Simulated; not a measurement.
```
CELL_PARAMETERS angstrom
2.80966 0.00000 0.00000
0.00000 4.86387 0.00000
0.00000 0.00000 4.92370
ATOMIC_POSITIONS crystal
W 0.79317 0.93684 0.75000
W 0.20683 0.43684 0.75000
W 0.20683 0.06316 0.25000
W 0.79317 0.56316 0.25000
```

Space group Pbcm; a cell that goes back to a database of computed crystals (as listed there, or changed since), not necessarily the ambient phase; computed pressure about −7 GPa in this cell.

All numbers below come from an electronic-structure code, Kohn-Sham DFT of a periodic cell, r2SCAN, built-in PAW.

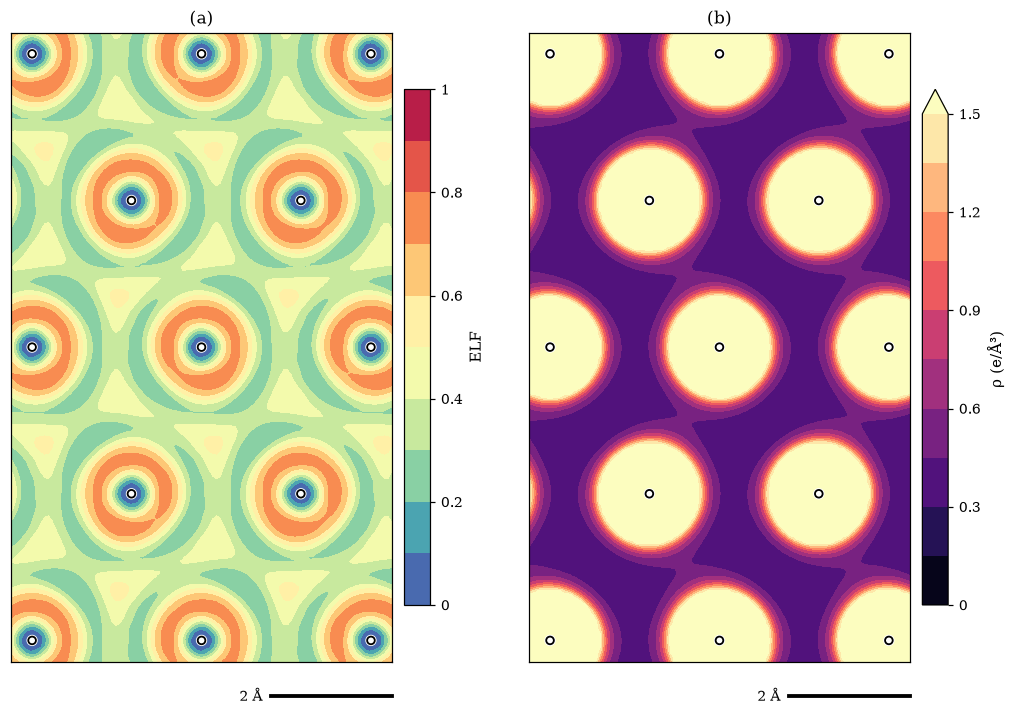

W. (a) electron localisation function; (b) valence charge density (pseudo) on the (001) plane of the conventional cell. Circles mark the nuclei in the plane (W).

In a PAW calculation such maps are meaningful between the atoms, not at the nuclei.

Q: Read the bonding off the picture.

A:
- The section cuts through W sites.
- W–W (2.70 Å): the density is about 0.46 e/Å³ at the midpoint; the ELF is about 0.40 at the midpoint.
- W–W (2.81 Å): ρ is about 0.38 e/Å³ halfway; the ELF is about 0.35 at the midpoint.
- W–W (2.94 Å): the density is about 0.31 e/Å³ at the midpoint; the ELF is about 0.35 at the midpoint.
- Between the atoms the lowest density in this plane is 0.31 e/Å³.
- The features right at W lie inside the PAW spheres, where the map follows smoothed inner orbitals and isn't to be read closely.

Q: Does the calculation give a band gap?

A: It is gapless in this calculation (a metal or semimetal).

The r2SCAN single point behind this (4 atoms in its input) took 13 s of wall time on 2 threads of Arm Neoverse V1, with a peak memory of 0.56 GiB. The command was `dft run input.yaml --threads 2 --pin off --max-ram 5632MiB --backend cpu --events-out ev --progress --plain --runs-dir out`. The host was shared, so the time is rough. The program was a development build.
